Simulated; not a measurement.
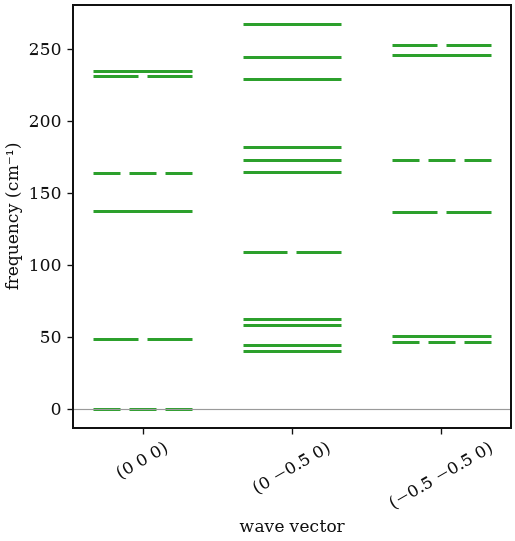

The figure shows the phonon frequencies at several wave vectors (in fractions of the reciprocal vectors of the given cell). Imaginary frequencies are drawn as negative.

How it was computed, with an electronic-structure code: harmonic phonon frequencies at the irreducible points of a q mesh with atoms at rest in the given cell, q in fractions of the reciprocal cell vectors, no long-range term at q = 0, imaginary frequencies are negative, the first points where there are many; plane waves with PAW datasets. Level: PBE, no spin polarisation.

Q: For which of these solids was it computed?
A. Ca₃SnO, Pm-3m (No. 221), 22.7 Å³/atom
B. GaN, F-43m (No. 216), 11.8 Å³/atom
C. Cd₂SeS, P-4m2 (No. 115), 27.8 Å³/atom

A: C, Cd₂SeS: modes from 0.0 to 267.3 cm⁻¹. The others give: GaN, modes from 0.0 to 676.8 cm⁻¹; Ca₃SnO, modes from 0.0 to 370.8 cm⁻¹.

For Ca₃SnO, limits of the calculation: metal sensitive to the k mesh; unresolved pair at count.

For Cd₂SeS, limits of the calculation: response not fully shown to be converged on the k mesh; vibrations at or below zero.

For GaN, limits of the calculation: response not fully shown to be converged on the k mesh.

Run times: 3 timed runs behind this (PBE phonon) took 8.3 to 9.3 min of wall time each, on one thread of Intel Xeon 6975P-C (Granite Rapids) or Intel Xeon Platinum 8259CL (Skylake/Cascade Lake). The hosts were shared, so the times are rough. The program was a development build.
